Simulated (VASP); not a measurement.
```cif
data_structure
_symmetry_space_group_name_H-M 'P 1'
_symmetry_Int_Tables_number 1
_cell_length_a 6.4290
_cell_length_b 6.4290
_cell_length_c 6.4290
_cell_angle_alpha 90.000
_cell_angle_beta 90.000
_cell_angle_gamma 90.000
_cell_volume 265.72
loop_
_atom_site_label
_atom_site_type_symbol
_atom_site_fract_x
_atom_site_fract_y
_atom_site_fract_z
_atom_site_occupancy
Hg1 Hg 0.50000 0.50000 0.00000 1
Hg2 Hg 0.00000 0.50000 0.50000 1
Hg3 Hg 0.00000 0.00000 0.00000 1
Hg4 Hg 0.50000 0.00000 0.50000 1
Te1 Te 0.75000 0.75000 0.25000 1
Te2 Te 0.25000 0.75000 0.75000 1
Te3 Te 0.25000 0.25000 0.25000 1
Te4 Te 0.75000 0.25000 0.75000 1
```

Space group F-43m.

Level of theory: Kohn-Sham DFT of a periodic cell, PBEsol, VASP PAW PBE potentials, recommended (VASP).

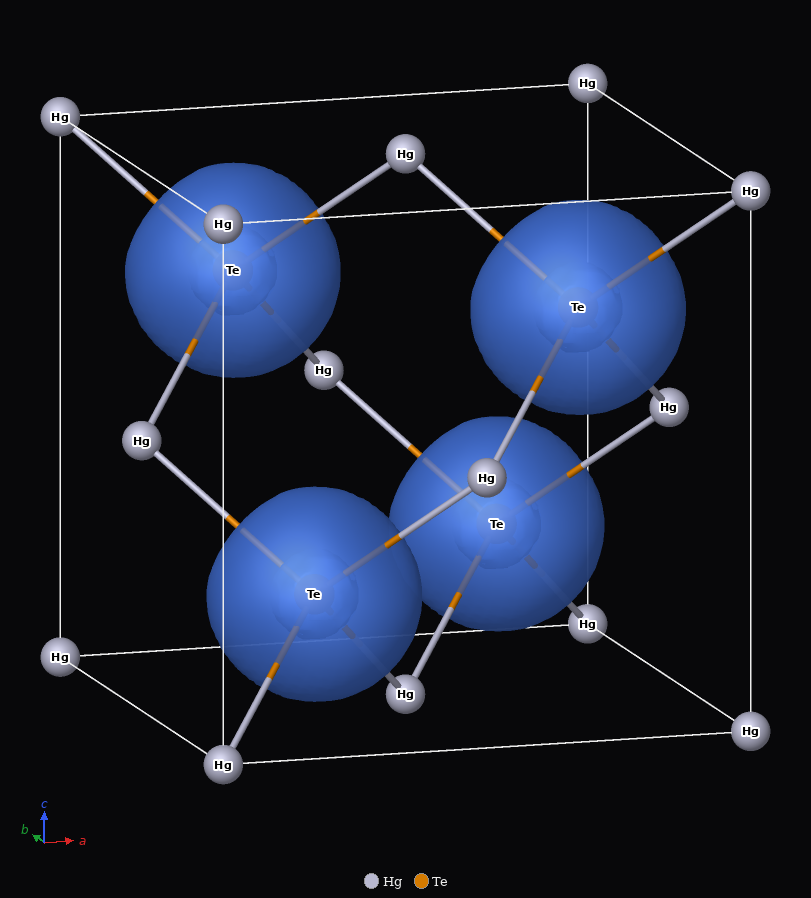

HgTe. Isosurface of the electron localisation function at 0.75 (blue), seen slightly off an axis. Only the valence region is drawn (cores and ρ < 0.01 e/Å³ removed). Sticks mark near contacts.

In a PAW calculation such maps are meaningful between the atoms, not at the nuclei.

**Identify the bonds, lone pairs and shells in this picture.**

The surface consists of four regions wrapped around Te (the valence shell of each), counted in one cell of 8 atoms. Any copies at cell faces, edges or corners count once. Along the contacts the grid gives the following. Hg–Te (2.78 Å): the ELF is about 0.45 at the midpoint and 0.30 at its lowest between the atoms.

The PBEsol single point behind this (2 atoms in its input) needed 10 s of wall time on one MPI rank of Intel Xeon 6975P-C (Granite Rapids). The command was `mpirun -np 1 vasp_std > vasp.out`. The host was shared with other jobs.
